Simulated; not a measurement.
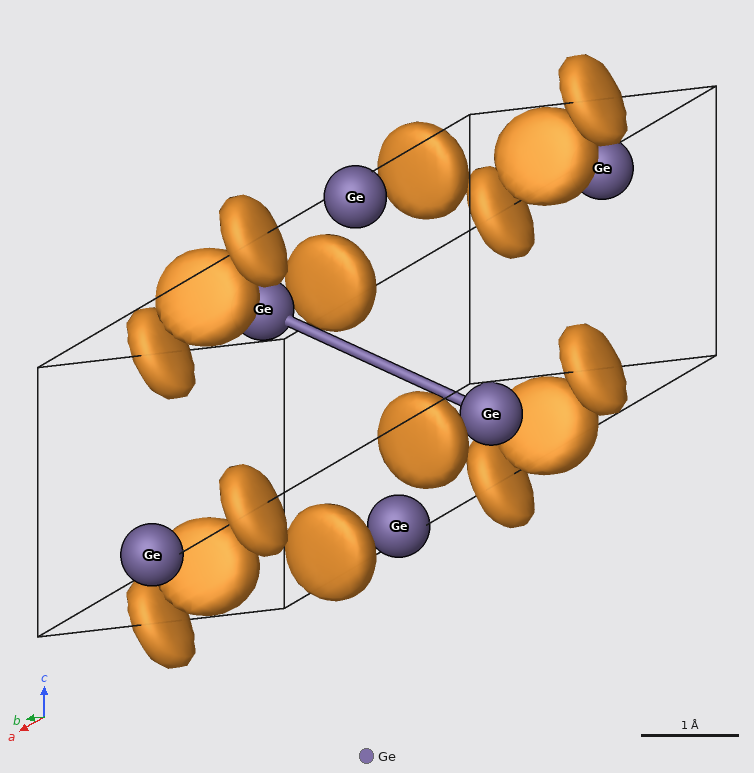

Figure. Ge. Isosurface of the ELF at 0.55 (orange), seen at an oblique angle. Core shells and regions of very low density are left out. Sticks mark near contacts.

Space group C2/m; a structure from a database of computed crystals, not necessarily the ambient phase; changed on purpose from its base cell (atom 1 (Ge) moved by (-0.150, -0.300) A along x and z).

All numbers below come from DFT PBEsol, scalar-relativistic, plane waves, PAW.

```xyz
4
Lattice="5.1490 0.0000 -2.7948 0.0000 5.1490 0.0000 0.0000 0.0000 2.7948" Properties=species:S:1:pos:R:3 pbc="T T T"
Ge    3.7867    0.0000   -1.8968
Ge    1.2122    2.5745   -0.4994
Ge    1.3623    0.0000    1.8968
Ge    3.9368    2.5745    0.4994
```

Q: Describe the localisation domains.

A: The surface consists of six regions between bonded Ge–Ge atoms, counted in one cell of 4 atoms. Regions shared between cells count once.

Values along some short contacts:
Ge–Ge (2.61 Å): the ELF peaks at about 0.65 between the atoms. Ge–Ge (2.79 Å): the ELF is about 0.50 at the midpoint.

Q: Does the calculation make it a metal, or give it a gap?

A: It is gapless in this calculation (a metal or semimetal).

Timing: the PBEsol single point behind this (2 atoms in its input) took 56 s (wall time) on one thread of Intel Xeon Platinum 8488C (Sapphire Rapids), with a peak memory of 1.3 GiB. The command was `dft run input.yaml --threads 1 --pin off --max-ram 2560MiB --backend cpu --events-out ev --progress --plain --runs-dir out`. The host was shared, so the time is rough. The program was a development build.
